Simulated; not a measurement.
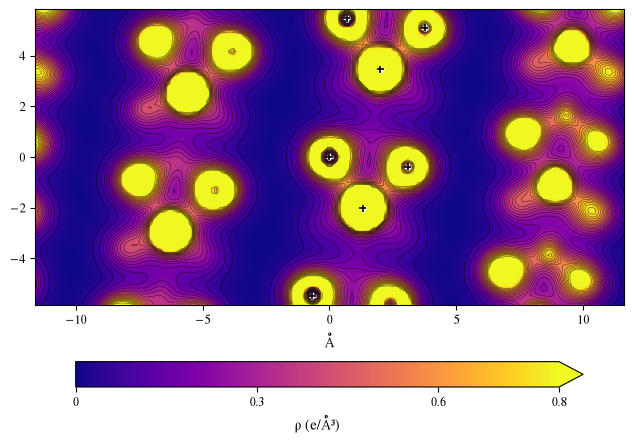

The valence charge density (pseudo) on a plane through atoms (crosses mark nuclei in the plane).

Method: DFT PBE, scalar-relativistic, plane waves, PAW.

Candidates:
A. Mo₁₃S₂₅O (cell charge +1, with a compensating background) (cell with a defect), a = 9.96 Å, b = 9.96 Å, c = 9.96 Å, α = 70.38°, β = 70.38°, γ = 70.38°. Spin-polarised.
B. MoS₂, a = 3.19 Å, b = 3.19 Å, c = 22.31 Å, α = 90.00°, β = 90.00°, γ = 120.00°. Space group R3m; a cell that goes back to a database of computed crystals (as listed there, or changed since), not necessarily the ambient phase; computed without spin polarisation.

Q: Which system is this?

A: Candidate B: MoS₂ on the (111) plane of the conventional cell, which holds Mo and S. Mo–S (2.41 Å): the density is about 0.6 e/Å³ at the midpoint.

Wall time of the runs: PBE cell relaxation (3 atoms), 4.6 min on one thread of Intel Xeon Platinum 8488C (Sapphire Rapids); PBE relaxation (39 atoms), 7.1 min on 4 threads of Arm Neoverse V1. This isn't a like-for-like benchmark. The hosts were shared, and the program was a development build.
